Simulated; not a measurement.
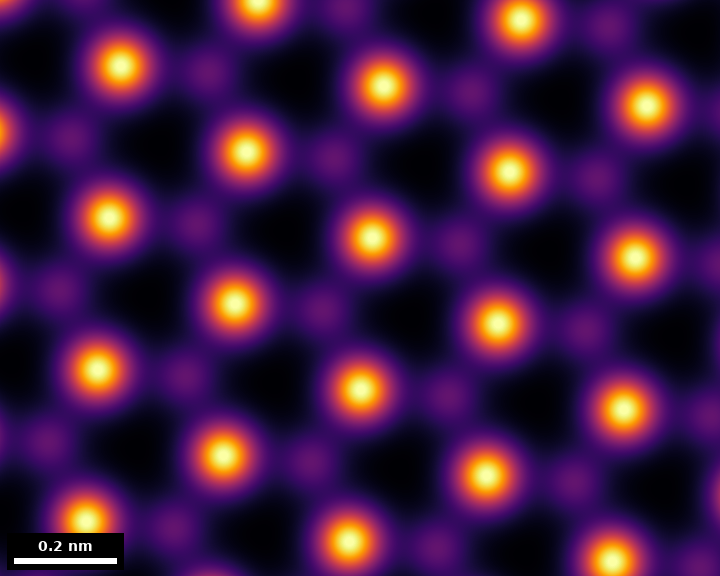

Integrated-DPC-like image of NbN (P-6m2, No. 187). Simulated as the projected potential of neutral atoms (B = 0.8 Å²) blurred by a 0.77 Å probe, the thin-sample limit of integrated differential phase contrast. Model: the geometry relaxed with the program, DFT, PAW plane waves, pbe.

```yaml
crystal:
  lattice:
    - [2.96152, 0.00000, 0.00000]
    - [-1.48076, 2.56475, 0.00000]
    - [0.00000, 0.00000, 2.88188]
  atoms:
    - { symbol: Nb, position: [0.66667, 0.33333, 0.50000] }
    - { symbol: N, position: [0.00000, 0.00000, 0.00000] }
```

Which beam direction gives this image, [001], [101], [210] or [310]? (Directions equivalent by symmetry count as one.)

Answer. [001]. The projected cells are 2.96 × 2.96 Å, 120° for [001]; 2.07 × 2.76 Å, 112° for [101]; 1.48 × 2.88 Å, 90° for [210]; 0.97 × 2.88 Å, 90° for [310], and the image repeats as the [001] one does.

Run time: the run behind this (2 atoms in its input) needed 17 s (wall time) on 2 threads of Arm Neoverse V2. The host was shared, and the program was a development build.
